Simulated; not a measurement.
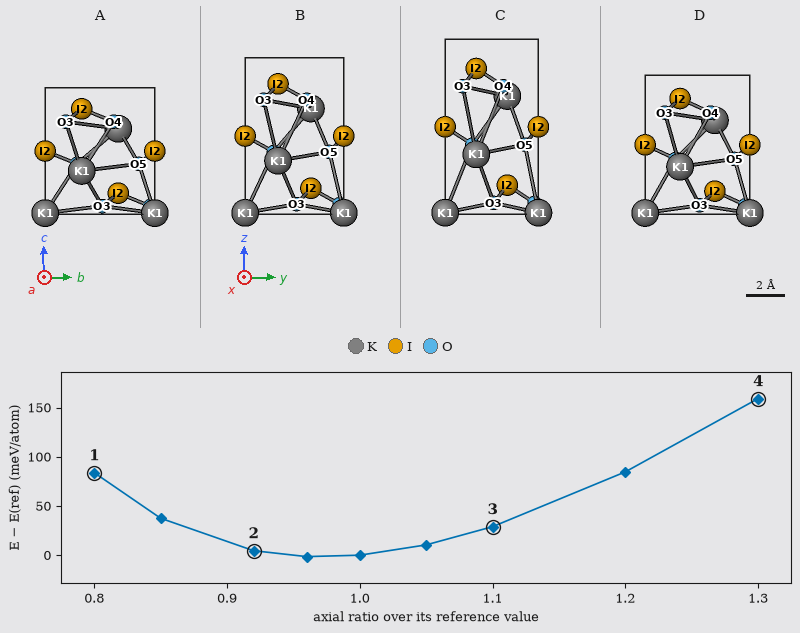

Energy scan for crystalline KIO$_{3}$ (R3m), in which the ratio of the cell's length along z to its lengths across, counted as 1 for the reference, is changed at fixed volume (a c/a path), with the atoms kept at their fractional coordinates. x, y and z are the Cartesian axes of the input. The frames are shuffled; the numbered points of the plot belong to them. The picture is a ball-and-stick view of the conventional cell (3 times the calculation's cell), seen along the a axis. Lengths and directions refer to the drawn axes.

Method: DFT PBE, scalar-relativistic, plane waves, PAW. (plane-wave cutoff 420 eV; k-point mesh 6 × 6 × 6; occupations gaussian; smearing width 0.05 eV; no spin polarisation). Energies (free energies at the smearing named) are counted from the cell as listed in its source, which wasn't relaxed.

**Which frame belongs to which numbered point?**

Point 1 is frame A (the relative ratio 0.80, 83.8 meV/atom); 2 is frame D (the relative ratio 0.92, 4.6 meV/atom); 3 is frame B (the relative ratio 1.10, 29.0 meV/atom); 4 is frame C (the relative ratio 1.30, 159.1 meV/atom). The lowest computed point lies at the relative ratio 0.96 (−1.4 meV/atom). The unrelaxed reference is under a pressure of 5.8 GPa. The distortion keeps the space group R3m. At the relative ratio 1.30 the cell of the drawing goes a 6.340 → 5.809 Å, b 6.340 → 5.809 Å, c 7.924 → 9.439 Å.

Run times: 9 of the runs behind this (PBE single point; inputs of 5 atoms) needed 8.2 to 9 s of wall time each (median 8.6 s), on one thread (processor not recorded). The program was a development build.
